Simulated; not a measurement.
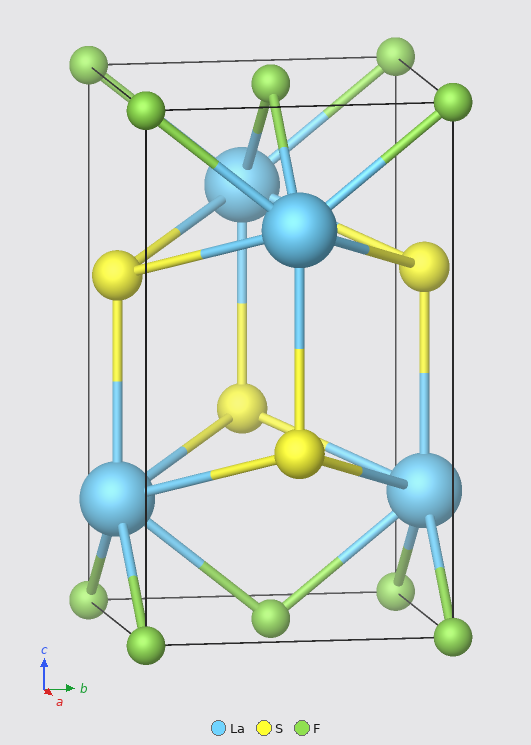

The crystal in a ball-and-stick representation, seen slightly off an axis. The edges of the conventional unit cell are marked. Cell: a = 4.06 Å, b = 4.06 Å, c = 7.03 Å, α = 90.00°, β = 90.00°, γ = 90.00°.

The structure comes from a structure as deposited in the Crystallography Open Database. Earlier steps of the study may have refined or changed the cell and positions. It went into a calculation with the program.

Give a description of the structure.

The structure is one of LaSF. The symmetry is that of P4/nmm (No. 129), on a primitive tetragonal lattice. The arrangement is known as PbFCl type. One cell contains 2 La, 2 S, 2 F, 6 atoms in all. La is linked to five S and four F (about 2.9 to 3.0 Å to S, 2.6 Å to F). About every S there are five La at about 2.9 to 3.0 Å. F is coordinated by four La in a distorted tetrahedral arrangement at about 2.6 Å. The bonds build a three-dimensional framework.

Method used: DFT PBE, scalar-relativistic, plane waves, PAW. It ran with an energy cutoff of 420 eV, an 8×8×4 k-point grid, Gaussian smearing of 0.05 eV, no spin polarisation.

Metal or not?

A semiconductor at this level, with a gap of 1.49 eV, direct.

What does a Bader analysis give?

La +2.02 e; S -1.21 e; F -0.81 e.

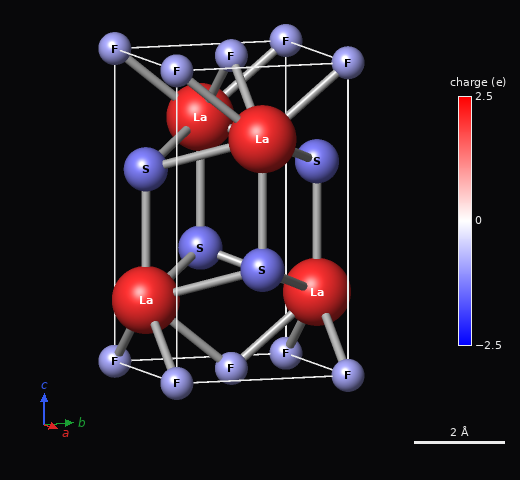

The atoms coloured by those charges. The run's cell of 6 atoms is drawn.

Is this an equilibrium geometry for the method given?

Yes. All forces vanish to within 0.01 eV/Å. The pressure is 0.0 GPa, close to zero.

Time and hardware: the PBE single point behind this (6 atoms in its input) took 8.1 s of wall time on 4 threads of AMD EPYC 9R45 (Zen 5), with a peak memory of 0.76 GiB. The command was `dft run input.yaml --threads 4 --pin off --max-ram 8192MiB --backend cpu --events-out ev --progress --plain --runs-dir out`. The host was shared with other jobs. The program was a development build.
